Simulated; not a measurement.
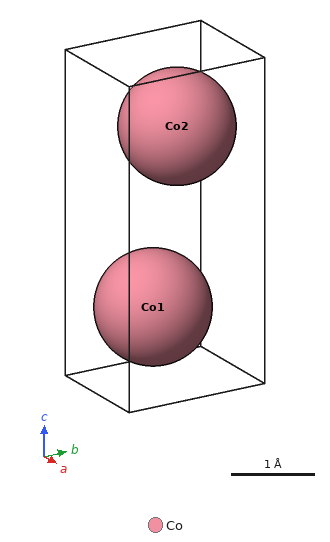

The structure as given in the input (spheres-only view of the cell of the calculation, seen slightly off an axis; atoms are numbered from 1 in the order of the input). An atom can appear more than once, as a periodic image.

# Band-structure calculation, with input and output: Co

System: Co (2 atoms in the cell).
Method: DFT r2SCAN, scalar-relativistic, plane waves, PAW, spin-polarised.

The structure derives from a Materials Project entry. Figures and captions count atoms from 1; the log counts them from 0 in places.

Log:
```
Warning: the band count 23 (scf.n_extra_bands) hosts the net moment |M| = 4.2000 μB (N_el = 34) but caps the reachable moment at 2·n_bands − N_el = 12.0000 μB, below the 24 bands that the automatic rule leaves for it — a moment growing past the seed, or the majority channel's smearing tail, pins there with fewer empty majority states than that count leaves; raise or omit scf.n_extra_bands unless the cap is intended
Warning: checkpoint.read: spin seed differs: saved 7fa08b85b937…, current dd4a2fd7c0ff…; the loaded state replaces the seed-built initial guess (but the starting_ns of a DFT+U solve that opens without the state's occupation matrices), so the run may converge into the producing seed's basin, or, where the symmetry group that follows from this deck's starting moments and starting_ns does not hold the saved magnetisation, lose that magnetisation at its first build. Where atoms have moved since the state was saved, this difference can also decide whether moments are moved with them. A self-consistent run of this deck without the state starts from its starting moments and, under a DFT+U term, its starting_ns
scf.n_extra_bands = 6 over 17 filled bands (N_el = 34.0): the run solves 23 bands
Engine: dft, x86_64-unknown-linux-gnu
Pseudopotentials: kind: paw
Pseudopotential: Co, paw, valence charge 17, recommended cutoff 500 eV (meta_gga), Co.paw
Functional definition: r2SCAN
  parameter k0 = 0.174
  parameter k1 = 0.065
  parameter a1 = 4.9479
  exchange = r2scan_x(k0 = k0, k1 = k1, a1 = a1)
  correlation = r2scan_c
Crystal: 2 atoms, lattice volume = 21.369 Å³
Basis set: ecut = 500 eV, 549 PW (Γ), exchange–correlation on 80×80×120 points (64 copies of the dense FFT grid, shifted against one another)
Bands: 23, of which v1, the nominal top of the filled ones, is band 17 counted from 1 (16 counted from 0)
Symmetry: 12 space group operations
Space group: P-3m1 (ITA 164), of the structure as read, at distance tolerance 2.8e-5 Å
Magnetic group: BNS 164.85 (UNI 1315), of the structure as read, at distance tolerance 2.8e-5 Å
k-points: 330 of 3240
Non-local potential: Co, projectors of the file, l = 0: 3, l = 1: 2, l = 2: 3, l = 3: 1
PAW form: soft (Blöchl's): semilocal exchange-correlation on the pseudo side does not see the compensation charge
PAW frozen core: Co, regenerated for the run's functional (the file was generated under x = pbe(κ = 0.804, μ = 0.2195149727645171), c = pbe(β = 0.06672455060314922))
PAW one-centre angular grid: Co, 590 points (default); XC on 160 Gauss nodes
Initial density: read from a saved state, or passed on in memory by an earlier SCF of this step, an earlier step, the calling program or the single point that the run made first
Stability of the state it starts from, as read at its close in the collinear treatment: not read, because the mixer in use, unlike msr1, does not test its closes by its own steps (another_mixer); its run was given moments
Starting moments: Σ|m| = 4.2 μB on 2 of 2 sites; this step starts from the density that it was given
Initial wavefunctions: pseudopotential atomic-orbital guess
Functional: x = r2scan, c = r2scan; τ floored in thin density (d = 2e-4 eV/Å³)
iter 1 solved again at ethr=2.75e-9 eV; its pass at ethr=3.10e-3 eV (dr2=9.34e-7 eV) is discarded
SCF iter   1: F=—  HF=-10263.064069 eV  |F-HF|=—  |Δ(HF+E_count)|=         —  Δρ=3.78e-7 (↑3.78e-7 ↓1.87e-7)  dr2=4.20e-11  dr2_τ=5.70e-13  dr2_m=2.29e-12  M=3.548 μB ∫|m|=4.162 μB  β_m=1.20  ethr=2.75e-9  ⟨swp⟩=4.0  Hψ=115176  notcnv=0
preconditioner: auto → none  [metal: Δε(μ)=0.004 eV  Ē_g=10.316 eV  σ=0.100 eV  W_gap=0.02  n_scr=8 (ndim 8)  ℏωp=34.1 eV  f_vac=0.000  D(μ)=1.06/eV (n_scr^D=8)]
SCF iter   2: F=-10263.064069 eV  HF=-10263.064069 eV  |F-HF|=8.73e-11  |Δ(HF+E_count)|=  9.28e-11  Δρ=4.66e-7 (↑4.66e-7 ↓4.24e-7)  dr2=9.67e-11  dr2_τ=7.77e-13  dr2_m=2.56e-13  M=3.548 μB ∫|m|=4.162 μB  ethr=1.00e-12  ⟨swp⟩=8.7  Hψ=87014  notcnv=0
SCF 1 converged in 2 iterations: F = -10263.064069 eV  dr2 = 9.67e-11
  greatest PAW one-centre occupation: 1.004 electrons in one spin orbital (limit 2), on the Co atom at site 1 (counted from 0), in its partial waves of l = 1
this state was not tested for a lower state beside it, because the mixer in use, unlike msr1, does not test its closes by its own steps (another_mixer; see scf.mixing.algorithm and scf.lower_state_search)
NSCF: frozen V_eff on 129 k-points
NSCF: frozen V_eff on 1027 k-points
SCF converged after 2 iterations
Magnetization: 3.5477 μB (18.7738 up, 15.2262 down)
Absolute magnetization: 4.1654 μB (∫|ρ↑−ρ↓|, with the PAW one-centre terms)
Spin contamination: 0.1353 ħ² per cell (⟨S²⟩ above its minimum at these occupations)
Per-site moments (μB) at R_I (Å): [(1.9134111698153902, 1.00126892952734), (1.9134111698153902, 1.00126892952734)]
Free energy (F): -10263.064069 eV
Harris-Foulkes:  -10263.064069 eV  (|F-HF|=8.73e-11)
Internal energy: -10263.058751 eV  (E = F + TS)
E sigma→0 (E₀):  -10263.061410 eV
Entropy (-TS):   -0.005317 eV (-2.659 meV/atom)
Fermi energy:    19.126332 eV
--- Per-component energies (eV) ---
  E_band       = -527.751954
  E_kinetic    = 908.832118
  E_local      = -5629.729467  (includes V_loc(G=0)·N_el)
  E_nonlocal   = 911.927231
  E_hartree    = 2363.254161
  E_xc         = -315.646704
  E_vxc        = -460.431511  (∫ρ·V_xc dr)
  E_paw        = -3047.393446  (= ΣΔE_a)
  E_vpaw       = -1014.329529  (= ΣTr[D̂ρ^β])
  E_aug_tail   = 0.000073  (compensation charges beyond the density's cutoff)
  E_vtau       = 29.469839  (kinetic-family band-sum trace: ∫τ·v_τ [+ j·A + Jᵃ·Aᵃ] dr)
  E_ewald      = -5453.712305
  E_core_change = -0.590412  (= ΣΔE_core)
  E_smearing   = -0.005317  (= −TS)
  E_closure    = 0.000000  (closes the sum)
  Σ components = -10263.064069   (vs F -10263.064069, Δ=0.00e0)
--- Forces (eV/Å), atoms counted from 1 ---
  atom   1  Co    -0.00000000     0.00000000    -0.00295809
  atom   2  Co     0.00000000    -0.00000000     0.00295809
  max |Σ_I F_I| component: 9.25e-18 eV/Å
--- Stress (GPa, compression-positive) ---
       -0.004920       0.000000       0.000000
        0.000000      -0.004920      -0.000000
        0.000000      -0.000000       0.006130
  P = ⅓ Tr σ = -0.0012 GPa (-0.012 kbar)
--- Band table (eV; the first three rows and the last of 660) ---
  k-point 0 ↑: bands = ["-81.3107", "-81.2533", "-43.2693", "-42.9554", "-42.9554", "-42.9294", "-42.9065", "-42.9065", "9.5333", "13.1834", "15.6321", "15.6671", "15.6671", "15.9921", "15.9921", "16.3332", "16.3332", "17.4554", "17.4554", "18.6728", "25.1975", "41.7581", "44.4228"]
  k-point 1 ↑: bands = ["-81.3093", "-81.2546", "-43.2613", "-42.9543", "-42.9543", "-42.9376", "-42.9077", "-42.9077", "9.6377", "13.1725", "15.6065", "15.6383", "15.6383", "15.9675", "15.9675", "16.3941", "16.3941", "17.4507", "17.4507", "18.2187", "25.8453", "41.7196", "44.0432"]
  k-point 2 ↑: bands = ["-81.3055", "-81.2584", "-43.2383", "-42.9613", "-42.9510", "-42.9510", "-42.9109", "-42.9109", "9.9463", "13.1145", "15.5355", "15.5837", "15.5837", "15.8995", "15.8995", "16.5435", "16.5435", "17.2482", "17.4309", "17.4309", "27.4184", "41.3037", "42.3688"]
  k-point 329 ↓: bands = ["-78.1666", "-78.1666", "-40.1734", "-40.1734", "-40.1031", "-40.0768", "-39.9308", "-39.9308", "16.1535", "16.2405", "16.3361", "16.3361", "17.1192", "17.1192", "18.7200", "19.3768", "20.3968", "20.3968", "25.5369", "25.5369", "27.3049", "27.3184", "29.8748"]
--- Löwdin populations: 2 sites ---
  site symbol       q [e]    m [muB]
     0     Co     16.7589     1.8837
     1     Co     16.7589     1.8837
  spilling = 0.014182 (of n_electrons = 34.000000)
--- Bader charges: 2 sites ---
  site symbol  charge [e]  shift [e]    m [muB]
     0     Co      0.0000     0.0000     1.7738
     1     Co      0.0000     0.0000     1.7738
  estimated error of the sums over rays = 5.2e-5 e
```

File bader_charges.tsv:
```
# site	symbol	x_ang	y_ang	z_ang	partial_charge_e	electrons	volume_ang3	relative_density_drop	shared_charge_e	partial_wave_shift_e	spin_moment_mub
# quadrature_error_electrons = 5.2e-5
0	Co	1.2365	0.7139	1.0358	0.00000	27.00000	10.68	-	0.00000	0.00000	1.77382
1	Co	0.0000	1.4278	2.9988	0.00000	27.00000	10.68	-	0.00000	0.00000	1.77382
```

File populations.tsv:
```
# site	symbol	l	j	q_up	q_dn
# orbitals = lowdin
# n_electrons = 34.000000
# spilling = 0.014182
0	Co	0_3S	-	0.993291	0.993701
0	Co	0_4S	-	0.469718	0.516306
0	Co	1_3P	-	2.998833	2.998750
0	Co	2_3D	-	4.859443	2.928863
1	Co	0_3S	-	0.993291	0.993701
1	Co	0_4S	-	0.469718	0.516306
1	Co	1_3P	-	2.998833	2.998750
1	Co	2_3D	-	4.859443	2.928863
```

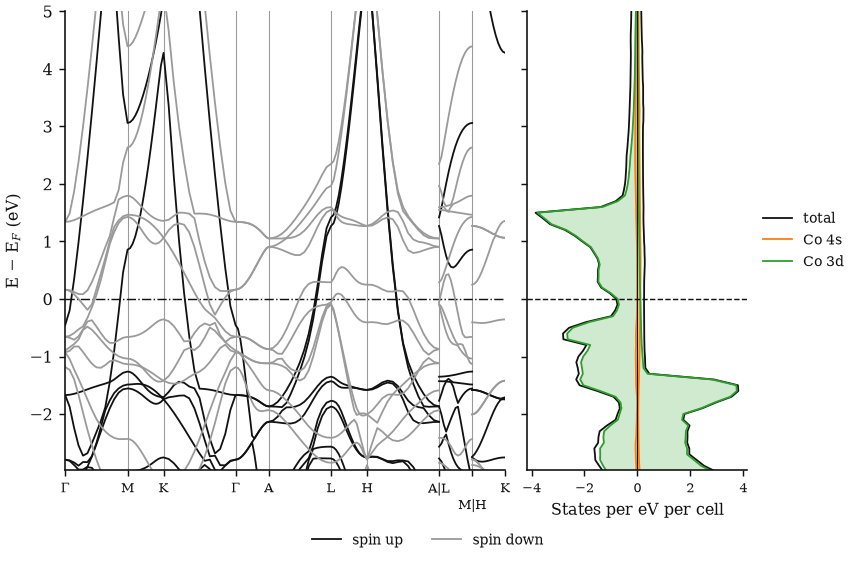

Band structure along Γ–M–K–Γ–A–L–H–A|L–M|H–K and density of states (projected on Löwdin-orthogonalised atomic shells), with energies from the Fermi level. Bands cross the Fermi level: a metal at this level of theory.

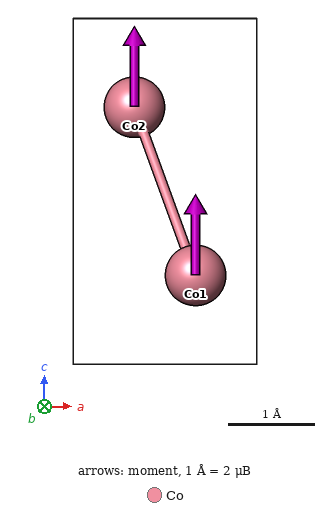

Magnetic moments of the sites as pink arrows (ball-and-stick view of the cell of the calculation, along the b axis; atoms are numbered from 1 in the order of the input); small moments hardly show. The run is collinear, so the axis drawn is arbitrary. Site moments: Co1, Co2 (1.91 μB). They are counted near the atoms and needn't add up to the moment of the cell.

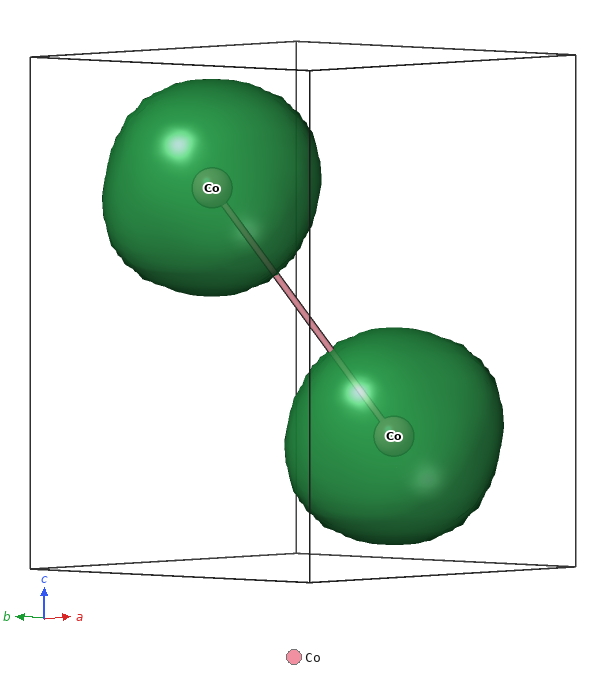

Isosurface of the magnetisation density (up minus down) at +0.08 e/Å³ (green), seen at an oblique angle. Sticks mark near contacts. The outline is the cell set on symmetry axes. The cell of the calculation (2 atoms) carries 3.5 μB net. The fields are those of the smooth PAW valence density.

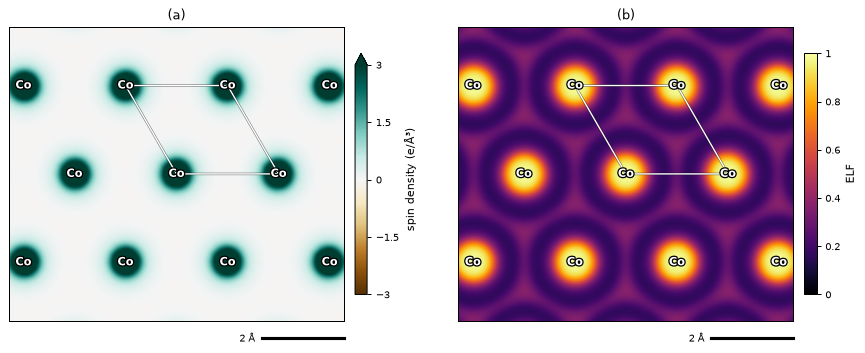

(a) spin density; (b) ELF on the (001) plane of the conventional cell. Atoms in the plane: Co. Co–Co (2.47 Å): the ELF is about 0.25 at the midpoint (no shared electron pair). The strong features right at Co lie inside the PAW spheres (semicore, d or f shells) and say nothing about bonding. The cell of the calculation (2 atoms) carries 3.5 μB net.

The run was set up as follows.

The input:
```yaml
crystal:
  lattice:
    - [2.473007981, 0.0, 0.0]
    - [-1.2365039905, 2.1416877353, 0.0]
    - [0.0, 0.0, 4.0346288428]
  atoms:
    - { symbol: Co, position: [0.6666666667, 0.3333333333, 0.2567336451], spin: 2.1 }
    - { symbol: Co, position: [0.3333333333, 0.6666666667, 0.7432663549], spin: 2.1 }
basis:
  ecutwfc: 500
kpoints:
  mp_grid: { grid: [18, 18, 10] }
  band_path:
    path:
      - [[0.0, 0.0, 0.0], [0.5, 0.0, 0.0], [0.33333333, 0.33333333, 0.0], [0.0, 0.0, 0.0], [0.0, 0.0, 0.5], [0.5, 0.0, 0.5], [0.33333333, 0.33333333, 0.5], [0.0, 0.0, 0.5]]
      - [[0.5, 0.0, 0.5], [0.5, 0.0, 0.0]]
      - [[0.33333333, 0.33333333, 0.5], [0.33333333, 0.33333333, 0.0]]
    npoints: 14
hamiltonian:
  xc: r2scan
scf:
  occupations: { method: gaussian, width: 0.1 }
  n_extra_bands: 6
output:
  forces: true
  stress: true
  eigenvalues: true
  populations: true
  dos: { projected: true, de: 0.02, nscf_kmesh: { grid: [27, 27, 15] } }
  bader: true
  write_density: true
  write_potential: true
  elf: true
  volumetric_format: npy
magnetization:
  spin_polarized: true
checkpoint:
  read: start.run
  write: ck
  compress: false
  write_wavefunctions: false
  write_every: 100000
```

Launched with:
```bash
dft run input.yaml --threads 1 --pin off --max-ram 2560MiB --backend cpu --events-out ev --progress --plain --runs-dir out
```

Key numbers:

```tsv
quantity	value
outcome	converged
space group (tolerance 0.01 Å)	P-3m1 (164)
electrons treated	34
free energy	−10263.0641 eV
Fermi energy	19.126 eV
gap on the k-point mesh	none (metallic)
net moment of the cell	3.55 μB
integrated absolute moment	4.17 μB
pressure	0.00 GPa
largest force (length of the vector)	0.003 eV/Å
hardware	1 thread of AMD EPYC (Zen 3), 189 GiB of memory available, shared host
wall time	4.1 min
peak memory	0.82 GiB
```

Remarks:

The electronic state found may not be the lowest one. Notes on the run: no lower state was ruled out.
